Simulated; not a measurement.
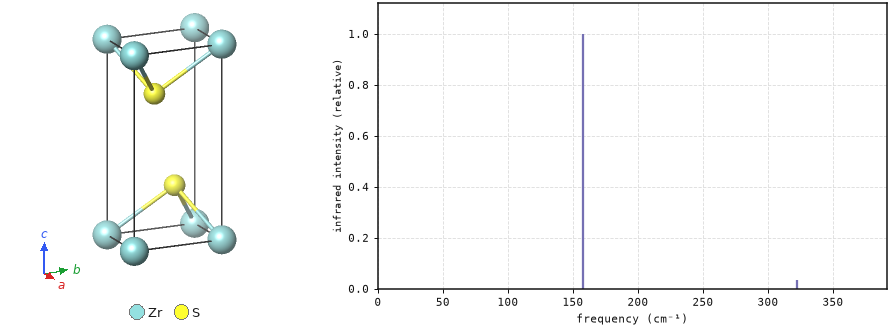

The plot gives the computed infrared spectrum of the zone-centre phonons for ZrS₂, space group P-3m1 (No. 164). The spectrum is scaled to its strongest line. These are zero-field (TO) frequencies; inactive modes don't show. The conventional cell is drawn beside the plot.

Structure:
```xyz
3
Lattice="3.6335 0.0000 0.0000 -1.8167 3.1467 0.0000 0.0000 0.0000 5.9851" Properties=species:S:1:pos:R:3 pbc="T T T"
Zr    0.0000    0.0000    0.0000
S     0.0000    2.0978    1.4511
S     1.8167    1.0489    4.5340
```

Computed with an electronic-structure code: infrared-active and silent optical phonons at the zone centre of an insulator with atoms at rest in the given cell, intensity summed over the level, zero macroscopic field, imaginary frequencies are negative; PAW. Level: PBEsol, no spin polarisation.

```csv
setting,value
wave cutoff,420 eV
k mesh,12×12×6
occupations,fixed
volume relative to the relaxed cell,1.02
```

Q: Which are the strongest infrared lines?

A: The strongest infrared line is at 158.0 cm⁻¹, and no other reaches 6 % of it.

Run time: the PBEsol phonon run behind this took 2.1 min of wall time on one thread of AMD EPYC 9R45 (Zen 5), with a peak memory of 1.4 GiB. Launch command: `dft run input.yaml --threads 1 --pin off --max-ram 3072MiB --backend cpu --events-out ev --progress --plain --runs-dir out`. The host was shared with other jobs. The program was a development build.
